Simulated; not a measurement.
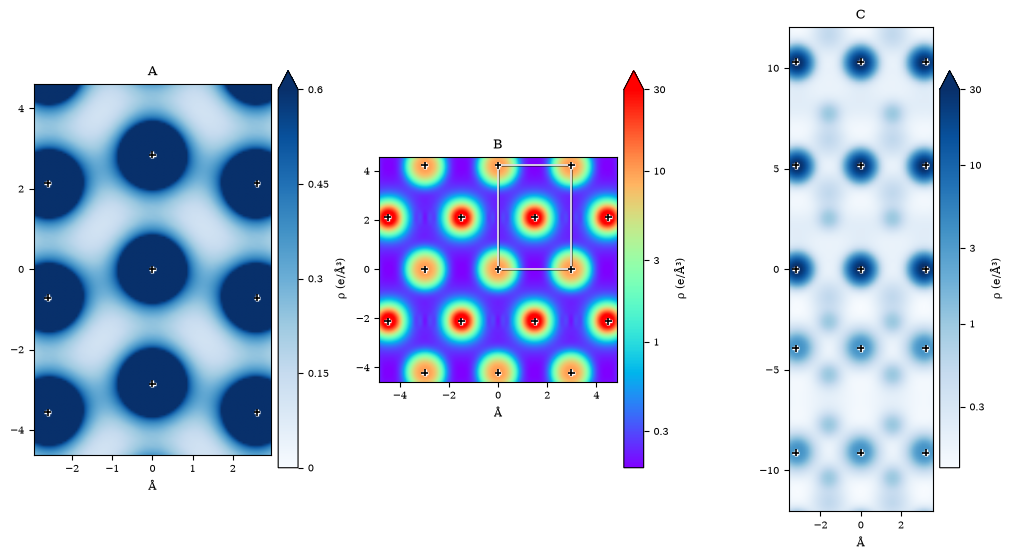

The valence electron density of 3 systems, each on a plane through atoms (crosses mark nuclei in the plane).

Level of theory: DFT PBE, scalar-relativistic, plane waves, PAW.

System 1: Hf$_{3}$N$_{2}$, the (010) plane of the conventional cell. Space group R-3m; a structure from a database of computed crystals, not necessarily the ambient phase.

```
Hf N
1.0
     3.22553    0.00000    0.00000
    -1.61276    2.79339    0.00000
     0.00000    0.00000   23.38694
Hf N
9 6
Direct
  0.66667 0.33333 0.11262
  0.33333 0.66667 0.44595
  0.00000 0.00000 0.77929
  0.00000 0.00000 0.22071
  0.66667 0.33333 0.55405
  0.33333 0.66667 0.88738
  0.00000 0.00000 0.00000
  0.66667 0.33333 0.33333
  0.33333 0.66667 0.66667
  0.33333 0.66667 0.27816
  0.00000 0.00000 0.61149
  0.66667 0.33333 0.94483
  0.33333 0.66667 0.05517
  0.00000 0.00000 0.38851
  0.66667 0.33333 0.72184
```

System 2: Ge, the (100) plane of the conventional cell. Space group I4₁/amd; a structure from a database of computed crystals, not necessarily the ambient phase.

```yaml
crystal:
  lattice:
    - [5.20660, 0.00000, 0.00000]
    - [0.00000, 5.20660, 0.00000]
    - [0.00000, 0.00000, 2.84648]
  atoms:
    - { symbol: Ge, position: [0.50000, 0.00000, 0.25000] }
    - { symbol: Ge, position: [0.00000, 0.50000, 0.75000] }
    - { symbol: Ge, position: [0.00000, 0.00000, 0.50000] }
    - { symbol: Ge, position: [0.50000, 0.50000, 0.00000] }
```

System 3: TiCo, the (110) plane of the conventional cell. Space group Pm-3m; a structure from a database of computed crystals, not necessarily the ambient phase; spin-polarised.

```cif
data_structure
_symmetry_space_group_name_H-M 'P 1'
_symmetry_Int_Tables_number 1
_cell_length_a 2.9856
_cell_length_b 2.9856
_cell_length_c 2.9856
_cell_angle_alpha 90.000
_cell_angle_beta 90.000
_cell_angle_gamma 90.000
_cell_volume 26.61
loop_
_atom_site_label
_atom_site_type_symbol
_atom_site_fract_x
_atom_site_fract_y
_atom_site_fract_z
_atom_site_occupancy
Ti1 Ti 0.00000 0.00000 0.00000 1
Co1 Co 0.50000 0.50000 0.50000 1
```

### Which map belongs to which system?

Panel A is system 2, Ge: the plane holds Ge. Ge–Ge (2.70 Å): ρ is about 0.32 e/Å³ halfway. Panel B is system 3, TiCo: the plane holds Ti and Co. Ti–Co (2.59 Å): the density is about 0.29 e/Å³ at the midpoint. Panel C is system 1, Hf$_{3}$N$_{2}$: the plane holds Hf and N. Hf–Hf (3.23 Å): the density is about 0.18 e/Å³ at the midpoint.

Timing: 3 timed runs behind this (inputs of 2 to 5 atoms) took 48 s to 2.3 min of wall time each, on 1 to 2 threads of various AMD EPYC and Arm Neoverse processors. Launch command of the longest: `dft run input.yaml --threads 2 --pin off --max-ram 5120MiB --backend cpu --events-out ev --progress --plain --runs-dir out`. The hosts were shared with other jobs. The program was a development build.
